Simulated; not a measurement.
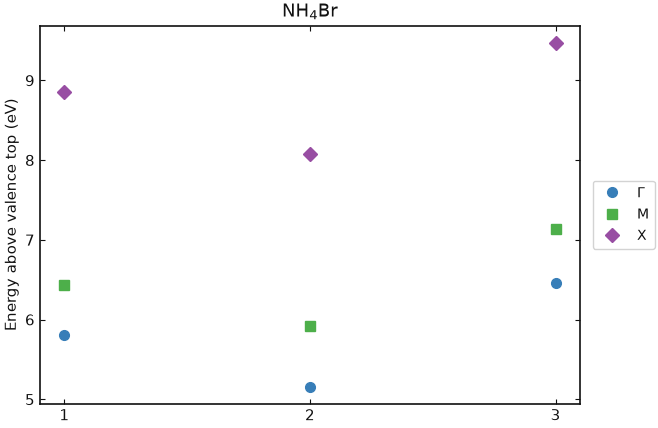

Lowest conduction level at each named k point, counted from the valence-band top at Γ, by several methods on one cell of NH₄Br, space group P-43m (No. 215), 6 atoms in the cell, relaxed with r2SCAN+rVV10, then under −5.83 % hydrostatic strain; cubic a = 3.753 Å. All runs are without spin-orbit coupling and carry no moments. The cell is at 10 GPa in PBE.

Which column is which method? They are PBE, HSE06 and r2SCAN.

1 is r2SCAN; 2 is PBE; 3 is HSE06.

| method | program | Γ (eV) | M (eV) | X (eV) |
| --- | --- | --- | --- | --- |
| PBE | unnamed code | 5.16 | 5.92 | 8.08 |
| r2SCAN | unnamed code | 5.81 | 6.43 | 8.85 |
| HSE06 | unnamed code | 6.46 | 7.14 | 9.47 |

Does HSE06 shift these levels rigidly from PBE?

The shifts are +1.30 eV at Γ, +1.22 eV at M and +1.39 eV at X, and at points that aren't plotted +1.37 eV (R): over the named points that both runs hold, a spread of 0.17 eV on a mean of 1.32 eV, so one shift describes them well.

Settings. PBE: built-in PAW set, 6×6×6 k mesh, 420 eV cutoff, Fermi-Dirac smearing of 0.02 eV. r2SCAN: built-in PAW set, 6×6×6 k mesh, 500 eV cutoff, fixed occupations. HSE06: built-in PAW set, 4×4×4 k mesh, 420 eV cutoff, fixed occupations.

Spin-orbit coupling is left out, which matters for Br. LDA, GGA and most meta-GGA functionals understate gaps. r2SCAN and HSE06: the PAW data sets were made with another functional. HSE06: the k mesh is thin for exact exchange.

Wall times with 6 atoms in the input: PBE single point, 0.75 s; r2SCAN single point, 1.9 s; HSE06 single point, 8 s. They ran on 4 threads of Arm Neoverse V1. Launch command: `dft run input.yaml --threads 4 --pin off --max-ram 4608MiB --backend cpu --events-out ev --progress --plain --runs-dir out`. This isn't a like-for-like benchmark. The hosts were shared, and the program was a development build.
